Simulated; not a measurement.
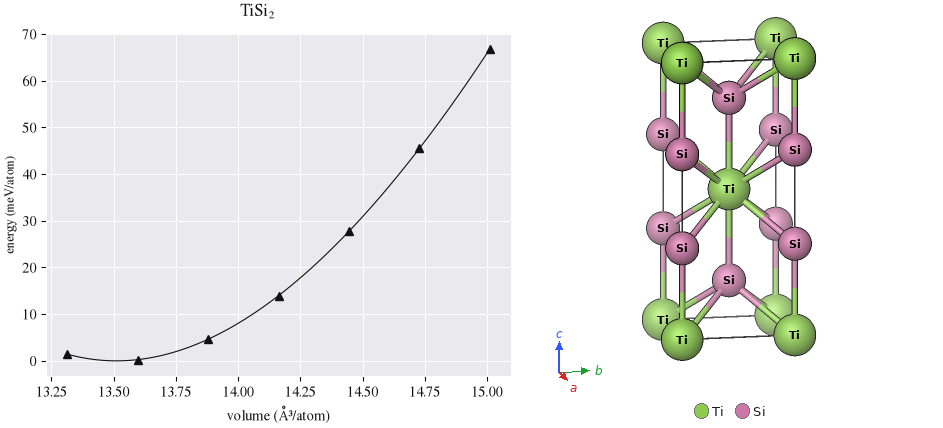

The picture above shows the energy against volume for TiSi₂, space group Immm (No. 71). The conventional cell is drawn beside the plot.

Starting cell:
```
CELL_PARAMETERS angstrom
-1.47287 1.71213 4.21208
1.47287 -1.71213 4.21208
1.47287 1.71213 -4.21208
ATOMIC_POSITIONS crystal
Ti 0.00000 0.00000 0.00000
Si 0.67008 0.67008 0.00000
Si 0.32992 0.32992 0.00000
```

Computed with an electronic-structure code: plane-wave DFT, no spin polarisation; energies at scaled volumes of the given cell, shape and fractions fixed, counted from the fit's minimum, third-order Birch-Murnaghan fit. Level: LDA.

k mesh 12×12×12; occupations Fermi–Dirac; smearing width 0.05 eV; potentials built-in PAW; wave cutoff 420 eV; density cutoff 1680 eV.

This calculation gives: equilibrium volume 13.51 Å³/atom and bulk modulus 155 GPa.

Now the level changes from LDA to PBEsol. What happens?

The equilibrium volume rises from 13.51 to 13.80 Å³/atom (+2.1 %) and the bulk modulus falls from 155 to 149 GPa (−3.9 %).

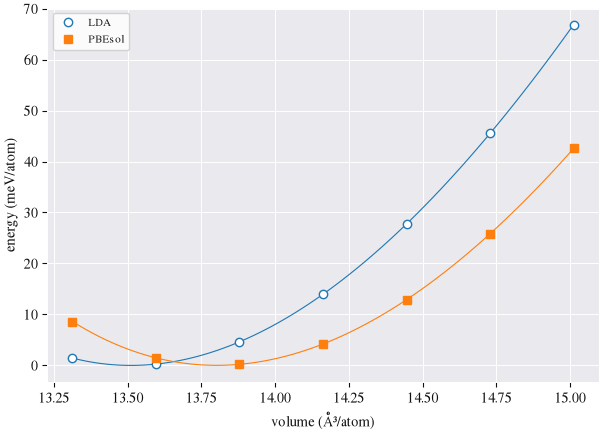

The two results together.

For both, limits of the calculation: the atomic fractions, and in a volume scan the shape, are frozen while scaling, which makes layered, chain and framework solids too stiff.

V0 and the bulk modulus come from third-order Birch–Murnaghan fits.

Wall-clock times with 3 atoms in the input: LDA single point (7 runs), 4.7 to 7.9 s each on 2 threads; PBEsol single point (7 runs), 6.6 to 11 s each on one thread; LDA equation of state, 41 s on 2 threads; PBEsol equation of state, 58 s on one thread. They ran on Arm Neoverse V1 or Intel Xeon at 2.3 GHz. The times give a sense of scale, and aren't a controlled comparison. The hosts were shared, and the program was a development build.
